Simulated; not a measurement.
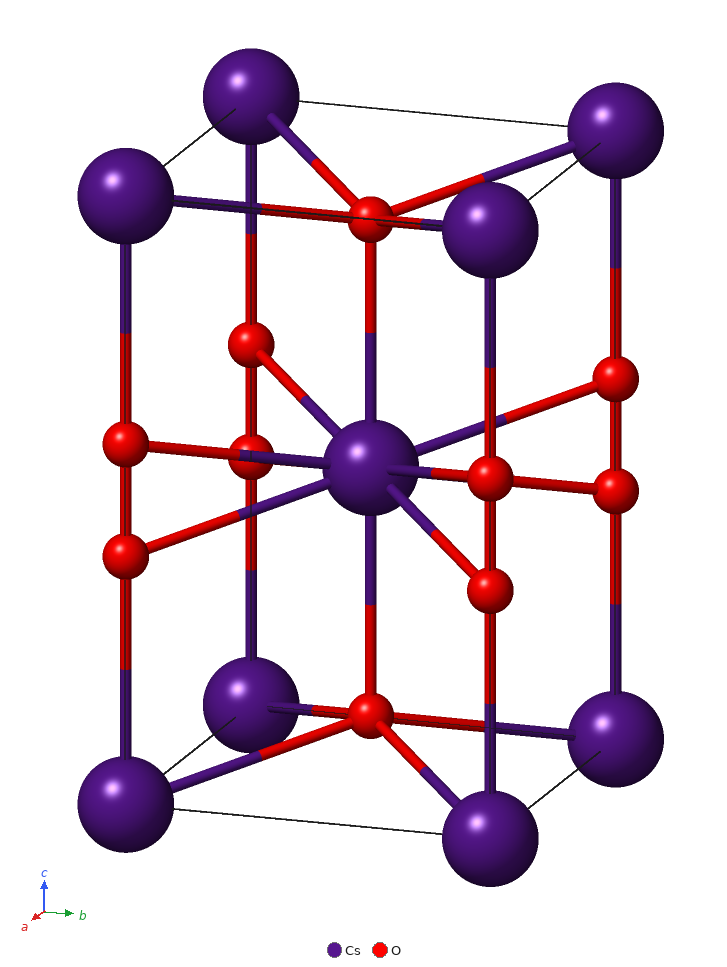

Ball-and-stick drawing of the structure, looking slightly off an axis. The parallelepiped is the conventional unit cell.

> What is the chemical formula?

CsO2. The cell holds 2 Cs, 4 O, counting shared atoms by their share.

> Space group?

I4/mmm (No. 139), with Cs on 2a and O on 4e.

> Describe the connectivity.

With all bonds counted the structure is a three-dimensional framework. Leaving out the bonds to Cs, what remains is separate O2 groups.

The structure was taken from a structure as deposited in the Crystallography Open Database. It was relaxed at fixed volume with DFT PBEsol, scalar-relativistic, plane waves, PAW.

Cost: the PBEsol fixed-volume relaxation behind this (3 atoms in its input) took 21 s of wall time on 4 threads (processor not recorded). The program was a development build.
